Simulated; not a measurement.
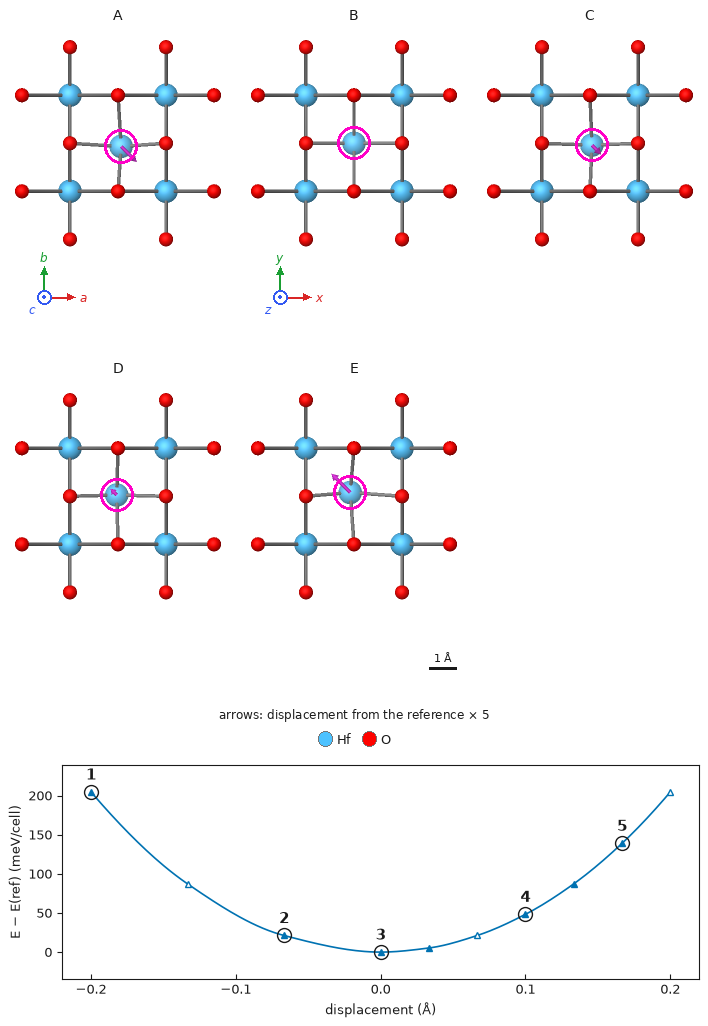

Crystalline HfO₂ (P4_2/nmc): a Hf atom (one in each cell of 6 atoms) is moved along Cartesian [1 -1 0], all else fixed. The frames are shuffled; the numbered points of the plot belong to them. Hollow markers are points alike by symmetry, not computed again. Style: ball-and-stick. Shown: the cell of the calculation, along the c axis. The ringed atoms are those of the scanned coordinate. Purple arrows: displacements from the reference.

All numbers below come from an electronic-structure code, DFT PBE, scalar-relativistic, plane waves, PAW. Settings: plane-wave cutoff 420 eV; k-point mesh 6 × 6 × 4; occupations gaussian; smearing width 0.05 eV; no spin polarisation. Energies (free energies at the smearing named) are counted from the relaxed crystal.

Q: Which frame belongs to which numbered point?

A: Point 1 is frame E (the displacement −0.20 Å, 204.6 meV/cell); 2 is frame D (the displacement −0.0667 Å, 21.2 meV/cell); 3 is frame B (the displacement 0.00 Å, 0.0 meV/cell); 4 is frame C (the displacement 0.10 Å, 48.3 meV/cell); 5 is frame A (the displacement 0.1667 Å, 139.0 meV/cell). The lowest computed point lies at the displacement 0.00 Å (0.0 meV/cell). At the ends of the scan the energy is 204.6 meV/cell (−0.20 Å) and 204.6 meV/cell (0.20 Å). The curvature at zero is about 9.5 eV/Å². The well is symmetric. At the highest point the shortest interatomic distance is 1.95 Å, against 2.07 Å in the reference. The distortion takes the space group from P4_2/nmc to C2.

Run times: 7 of the runs behind this (PBE single point; inputs of 6 atoms) needed 4.3 to 15 s of wall time each (median 11 s), on one thread of Arm Neoverse V2. Launch command: `dft run input.yaml --threads 1 --pin off --max-ram 2560MiB --backend cpu --events-out ev --progress --plain --runs-dir out`. The hosts were shared, and the program was a development build.
